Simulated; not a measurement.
# Field-gradient calculation, with input and output: Si3N4 (part 2 of 2)

Si3N4 (28 atoms in the cell); DFT, PBE, plane waves, PAW, no spin polarisation; cutoff 420 eV, 4×4×5 k-mesh, Fermi–Dirac smearing of 0.02 eV. The structure derives from an entry of the Crystallography Open Database. Some settings of this run were made unusual or wrong on purpose.

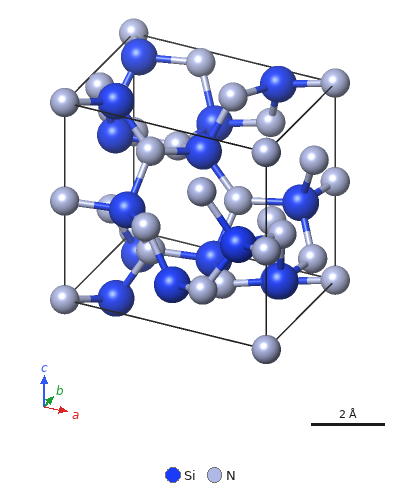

*The structure (ball-and-stick view of the cell of the calculation, seen slightly off an axis).*

**Output, continued**
```
--- PAW observables at the nuclei: V_zz in 10²¹ V/m², potentials from the cell's mean, atoms counted from 1 ---
  atom   1  Si V_zz =    -2.663955   η = 0.8081   by run symmetry: allowed
            electrostatic potential = -1359.815211 V   contact ρ = 12804.392103 e/Å³
  atom   2  Si V_zz =    -2.663955   η = 0.8081   by run symmetry: allowed
            electrostatic potential = -1359.815211 V   contact ρ = 12804.392097 e/Å³
  atom   3  Si V_zz =    -2.663955   η = 0.8081   by run symmetry: allowed
            electrostatic potential = -1359.815211 V   contact ρ = 12804.392098 e/Å³
  atom   4  Si V_zz =    -2.663955   η = 0.8081   by run symmetry: allowed
            electrostatic potential = -1359.815211 V   contact ρ = 12804.392098 e/Å³
  atom   5  Si V_zz =    -2.663955   η = 0.8081   by run symmetry: allowed
            electrostatic potential = -1359.815211 V   contact ρ = 12804.392103 e/Å³
  atom   6  Si V_zz =    -2.663955   η = 0.8081   by run symmetry: allowed
            electrostatic potential = -1359.815211 V   contact ρ = 12804.392097 e/Å³
  atom   7  Si V_zz =    -2.491691   η = 0.5450   by run symmetry: allowed
            electrostatic potential = -1359.593291 V   contact ρ = 12804.347576 e/Å³
  atom   8  Si V_zz =    -2.491691   η = 0.5450   by run symmetry: allowed
            electrostatic potential = -1359.593291 V   contact ρ = 12804.347577 e/Å³
  atom   9  Si V_zz =    -2.491691   η = 0.5450   by run symmetry: allowed
            electrostatic potential = -1359.593291 V   contact ρ = 12804.347582 e/Å³
  atom  10  Si V_zz =    -2.491691   η = 0.5450   by run symmetry: allowed
            electrostatic potential = -1359.593291 V   contact ρ = 12804.347582 e/Å³
  atom  11  Si V_zz =    -2.491691   η = 0.5450   by run symmetry: allowed
            electrostatic potential = -1359.593291 V   contact ρ = 12804.347576 e/Å³
  atom  12  Si V_zz =    -2.491691   η = 0.5450   by run symmetry: allowed
            electrostatic potential = -1359.593291 V   contact ρ = 12804.347577 e/Å³
  atom  13  N  V_zz =    -5.145820   η = 0.0000   by run symmetry: allowed   C_q = -2.5433 MHz
            electrostatic potential = -515.843212 V   contact ρ = 1412.156295 e/Å³
  atom  14  N  V_zz =    -5.145820   η = 0.0000   by run symmetry: allowed   C_q = -2.5433 MHz
            electrostatic potential = -515.843212 V   contact ρ = 1412.156295 e/Å³
  atom  15  N  V_zz =    -4.156957   η = 0.0000   by run symmetry: allowed   C_q = -2.0545 MHz
            electrostatic potential = -516.474543 V   contact ρ = 1412.236318 e/Å³
  atom  16  N  V_zz =    -4.156957   η = 0.0000   by run symmetry: allowed   C_q = -2.0545 MHz
            electrostatic potential = -516.474543 V   contact ρ = 1412.236318 e/Å³
  atom  17  N  V_zz =    -4.463586   η = 0.1444   by run symmetry: allowed   C_q = -2.2061 MHz
            electrostatic potential = -515.834890 V   contact ρ = 1411.847885 e/Å³
  atom  18  N  V_zz =    -4.463586   η = 0.1444   by run symmetry: allowed   C_q = -2.2061 MHz
            electrostatic potential = -515.834890 V   contact ρ = 1411.847885 e/Å³
  atom  19  N  V_zz =    -4.463586   η = 0.1444   by run symmetry: allowed   C_q = -2.2061 MHz
            electrostatic potential = -515.834890 V   contact ρ = 1411.847885 e/Å³
  atom  20  N  V_zz =    -4.463586   η = 0.1444   by run symmetry: allowed   C_q = -2.2061 MHz
            electrostatic potential = -515.834890 V   contact ρ = 1411.847885 e/Å³
  atom  21  N  V_zz =    -4.463586   η = 0.1444   by run symmetry: allowed   C_q = -2.2061 MHz
            electrostatic potential = -515.834890 V   contact ρ = 1411.847885 e/Å³
  atom  22  N  V_zz =    -4.463586   η = 0.1444   by run symmetry: allowed   C_q = -2.2061 MHz
            electrostatic potential = -515.834890 V   contact ρ = 1411.847885 e/Å³
  atom  23  N  V_zz =    -4.375871   η = 0.1333   by run symmetry: allowed   C_q = -2.1627 MHz
            electrostatic potential = -515.945579 V   contact ρ = 1411.932718 e/Å³
  atom  24  N  V_zz =    -4.375871   η = 0.1333   by run symmetry: allowed   C_q = -2.1627 MHz
            electrostatic potential = -515.945579 V   contact ρ = 1411.932718 e/Å³
  atom  25  N  V_zz =    -4.375871   η = 0.1333   by run symmetry: allowed   C_q = -2.1627 MHz
            electrostatic potential = -515.945579 V   contact ρ = 1411.932718 e/Å³
  atom  26  N  V_zz =    -4.375871   η = 0.1333   by run symmetry: allowed   C_q = -2.1627 MHz
            electrostatic potential = -515.945579 V   contact ρ = 1411.932718 e/Å³
  atom  27  N  V_zz =    -4.375871   η = 0.1333   by run symmetry: allowed   C_q = -2.1627 MHz
            electrostatic potential = -515.945579 V   contact ρ = 1411.932718 e/Å³
  atom  28  N  V_zz =    -4.375871   η = 0.1333   by run symmetry: allowed   C_q = -2.1627 MHz
            electrostatic potential = -515.945579 V   contact ρ = 1411.932718 e/Å³
--- Band table (eV; the first three rows and the last of 14) ---
  k-point 0: bands = ["-10.1146", "-8.5676", "-8.5676", "-8.1712", "-8.1712", "-7.9648", "-7.8490", "-7.6206", "-6.7871", "-6.7871", "-6.7180", "-6.7180", "-6.5071", "-6.4585", "-6.0655", "-6.0654", "-1.4633", "-1.4633", "-0.9937", "-0.9937", "0.3066", "0.3821", "0.3821", "0.4104", "0.5089", "1.0503", "1.0503", "1.5966", "2.0515", "2.0515", "2.1434", "2.4254", "2.6376", "2.6376", "2.9550", "2.9550", "3.6020", "3.6020", "3.7221", "3.7221", "4.0511", "4.0967", "4.0967", "4.1899", "4.2635", "4.2635", "5.0532", "5.1836", "5.1836", "5.4056", "5.8542", "5.9087", "5.9087", "6.4420", "6.6612", "6.6678", "6.6678", "6.8075", "6.8075", "7.2087", "7.2166", "7.2166", "7.6929", "7.8816", "12.4851", "12.4851", "12.8392", "13.2983", "13.2983", "13.6454", "13.7088", "13.7088", "13.9229", "13.9229", "14.3714", "14.5731", "14.8246", "14.8246", "15.2405", "15.5059", "15.7077", "15.7077", "15.7239", "16.0197", "16.0197", "16.5621", "16.7174", "16.7797", "16.7797", "17.3095", "17.3095", "17.3523"]
  k-point 1: bands = ["-9.9924", "-8.4646", "-8.4646", "-8.4076", "-8.0937", "-8.0937", "-7.8845", "-7.3285", "-7.0100", "-7.0100", "-6.8500", "-6.8500", "-6.5245", "-6.4256", "-6.0773", "-6.0405", "-1.1171", "-1.1171", "-0.7016", "-0.7016", "0.1563", "0.4139", "0.4139", "0.4620", "1.0087", "1.0087", "1.0828", "1.5422", "1.9443", "1.9443", "2.1611", "2.4637", "2.5010", "2.5010", "2.8851", "2.8851", "3.2150", "3.2150", "3.8005", "3.8005", "3.8088", "4.0860", "4.0860", "4.1944", "4.3853", "4.3853", "4.9398", "5.0613", "5.0613", "5.4958", "5.6376", "5.8884", "5.8884", "6.3070", "6.5658", "6.5777", "6.5777", "6.8091", "6.8091", "7.1114", "7.1114", "7.3179", "7.4379", "7.7248", "12.7208", "12.7208", "13.2492", "13.6475", "13.6475", "13.9490", "13.9490", "14.0324", "14.2007", "14.2007", "14.7026", "14.7394", "15.0277", "15.0317", "15.0317", "15.5612", "15.6638", "15.6638", "15.9142", "16.1893", "16.1893", "16.2670", "16.4157", "16.4157", "16.5634", "16.9953", "16.9953", "17.3042"]
  k-point 2: bands = ["-9.6363", "-9.0822", "-8.1909", "-8.1909", "-7.9756", "-7.9756", "-7.6672", "-7.4017", "-7.3300", "-7.3300", "-7.1813", "-7.1813", "-6.4464", "-6.3850", "-6.0824", "-6.0428", "-0.3307", "-0.3307", "-0.0591", "-0.0591", "0.3467", "0.3467", "0.3801", "0.5480", "0.6643", "0.6643", "1.3216", "1.6075", "1.8746", "1.8746", "2.1104", "2.1104", "2.1583", "2.7421", "2.7421", "3.0939", "3.1361", "3.1361", "3.2100", "3.5364", "3.5364", "3.8474", "3.8474", "4.1911", "4.4507", "4.6783", "4.6783", "4.8384", "4.8384", "4.9741", "5.9812", "5.9812", "6.0481", "6.1994", "6.2724", "6.2724", "6.4857", "6.8174", "6.9049", "6.9049", "7.0132", "7.0132", "7.4819", "7.6033", "13.3999", "13.3999", "14.0896", "14.1675", "14.1675", "14.3820", "14.3820", "14.4661", "14.6170", "14.6170", "14.6735", "15.0427", "15.1093", "15.1093", "15.2331", "15.3410", "15.5334", "15.5334", "15.9044", "15.9044", "16.1342", "16.1739", "16.1739", "16.3047", "16.4989", "16.7558", "16.7558", "17.0062"]
  k-point 13: bands = ["-9.6213", "-9.1483", "-9.0876", "-8.0906", "-8.0145", "-7.8660", "-7.6219", "-7.2613", "-7.0049", "-6.8545", "-6.7272", "-6.6689", "-6.5902", "-6.5095", "-6.1883", "-6.1311", "-1.0881", "-1.0102", "-0.8085", "-0.7769", "-0.3747", "-0.1075", "0.1117", "0.6065", "0.6635", "1.3345", "1.5538", "1.6608", "1.8080", "1.9827", "2.1227", "2.4678", "2.5288", "2.9380", "3.0211", "3.3244", "3.5077", "3.6293", "3.6365", "3.8618", "3.8810", "3.9527", "4.2064", "4.2410", "4.2996", "4.5024", "4.8820", "4.9535", "5.1871", "5.4549", "5.4712", "5.7640", "5.9901", "6.0140", "6.2695", "6.4462", "6.5386", "6.7369", "6.9263", "6.9373", "7.0052", "7.3461", "7.5076", "7.5954", "12.8307", "13.1362", "13.4435", "13.4493", "13.6925", "13.7510", "14.0296", "14.0964", "14.2019", "14.3654", "14.4307", "14.6484", "14.7512", "15.0169", "15.1183", "15.2726", "15.3516", "15.5032", "15.6605", "15.8873", "16.0544", "16.2453", "16.3258", "16.5613", "16.7831", "16.8002", "17.0364", "17.1628"]
--- Löwdin populations: 28 sites ---
  site symbol       q [e]
     0     Si      2.5445
     1     Si      2.5445
     2     Si      2.5445
     3     Si      2.5445
     4     Si      2.5445
     5     Si      2.5445
     6     Si      2.5714
     7     Si      2.5714
     8     Si      2.5714
     9     Si      2.5714
    10     Si      2.5714
    11     Si      2.5714
    12      N      5.9499
    13      N      5.9499
    14      N      5.9753
    15      N      5.9753
    16      N      5.9663
    17      N      5.9663
    18      N      5.9663
    19      N      5.9663
    20      N      5.9663
    21      N      5.9663
    22      N      5.9689
    23      N      5.9689
    24      N      5.9689
    25      N      5.9689
    26      N      5.9689
    27      N      5.9689
  spilling = 0.014400 (of n_electrons = 128.000000)
```

**File populations.tsv**
```
# site	symbol	l	j	q
# orbitals = lowdin
# n_electrons = 128.000000
# spilling = 0.014400
0	Si	0_3S	-	0.798560
0	Si	1_3P	-	1.745971
1	Si	0_3S	-	0.798560
1	Si	1_3P	-	1.745971
2	Si	0_3S	-	0.798560
2	Si	1_3P	-	1.745971
3	Si	0_3S	-	0.798560
3	Si	1_3P	-	1.745971
4	Si	0_3S	-	0.798560
4	Si	1_3P	-	1.745971
5	Si	0_3S	-	0.798560
5	Si	1_3P	-	1.745971
6	Si	0_3S	-	0.803502
6	Si	1_3P	-	1.767851
7	Si	0_3S	-	0.803502
7	Si	1_3P	-	1.767851
8	Si	0_3S	-	0.803502
8	Si	1_3P	-	1.767851
9	Si	0_3S	-	0.803502
9	Si	1_3P	-	1.767851
10	Si	0_3S	-	0.803502
10	Si	1_3P	-	1.767851
11	Si	0_3S	-	0.803502
11	Si	1_3P	-	1.767851
12	N	0_2S	-	1.383549
12	N	1_2P	-	4.566364
13	N	0_2S	-	1.383549
13	N	1_2P	-	4.566364
14	N	0_2S	-	1.402447
14	N	1_2P	-	4.572832
15	N	0_2S	-	1.402447
15	N	1_2P	-	4.572832
16	N	0_2S	-	1.371933
16	N	1_2P	-	4.594379
17	N	0_2S	-	1.371933
17	N	1_2P	-	4.594379
18	N	0_2S	-	1.371933
18	N	1_2P	-	4.594379
19	N	0_2S	-	1.371933
19	N	1_2P	-	4.594379
20	N	0_2S	-	1.371933
20	N	1_2P	-	4.594379
21	N	0_2S	-	1.371933
21	N	1_2P	-	4.594379
22	N	0_2S	-	1.373846
22	N	1_2P	-	4.595022
23	N	0_2S	-	1.373846
23	N	1_2P	-	4.595022
24	N	0_2S	-	1.373846
24	N	1_2P	-	4.595022
25	N	0_2S	-	1.373846
25	N	1_2P	-	4.595022
26	N	0_2S	-	1.373846
26	N	1_2P	-	4.595022
27	N	0_2S	-	1.373846
27	N	1_2P	-	4.595022
```

**Outcome**

| quantity | value |
| --- | --- |
| outcome | converged |
| space group (tolerance 0.01 Å) | P31c (159) |
| electrons treated | 128 |
| free energy | −13802.5843 eV |
| Fermi energy | 10.212 eV |
| gap on the k-point mesh | 4.58 eV |
| pressure | 4.58 GPa |
| field gradient V_zz (10²¹ V/m²) | Si −2.66, Si −2.66, Si −2.66, Si −2.66, Si −2.66, Si −2.66, Si −2.49, Si −2.49 (the first 8 of 28 sites) |
| largest force (length of the vector) | 2.239 eV/Å |
| wall time | 95 s |
| peak memory | 0.65 GiB |

**Notes**

A setting was made wrong on purpose: an extremely tight threshold (`scf.convergence.dr2_threshold`). The threshold was met all the same, at the cost of more iterations.

Hardware used for the timed run behind this: one thread of Arm Neoverse V1. The host was shared, and the program was a development build.
